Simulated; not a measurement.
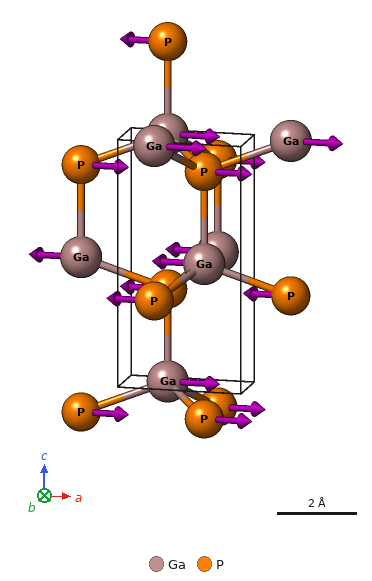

The lowest optical mode of solid GaP relaxed at 3 GPa, space group P6₃mc (No. 186), at the zone centre. Displacements are drawn as purple arrows; their common scale and sign are arbitrary. The picture is a ball-and-stick view of the cell of the calculation, seen from a free direction.

These are results of DFT PBE, scalar-relativistic, plane waves, PAW, not measurements. Settings: plane-wave cutoff 420 eV; k-point mesh 12 × 12 × 4; occupations fixed; target pressure 3 GPa; no spin polarisation.

Frequencies are those without the non-analytic (LO–TO) term.

Q: Is the structure stable against all modes at this point?

A: Yes: this softest mode has a real frequency, and so have all others here. That speaks for this wave vector alone: the rest of the zone isn't judged here. This is the E₂ mode (doubly degenerate; one member of the set is drawn) at 74 cm⁻¹, the lowest optical level, Raman-active by symmetry. All motion is along a; atoms of one kind move against one another, with no net shift of any sublattice; it mainly bends the Ga–P bonds; the kinetic energy is shared as Ga 73 %, P 27 %.

The PBE phonon run behind this needed 5.4 min of wall time on one thread of Intel Xeon Platinum 8488C (Sapphire Rapids), with a peak memory of 1.5 GiB. Command: `dft run input.yaml --threads 1 --pin off --max-ram 3072MiB --backend cpu --events-out ev --progress --plain --runs-dir out`. The host was shared with other jobs. The program was a development build.
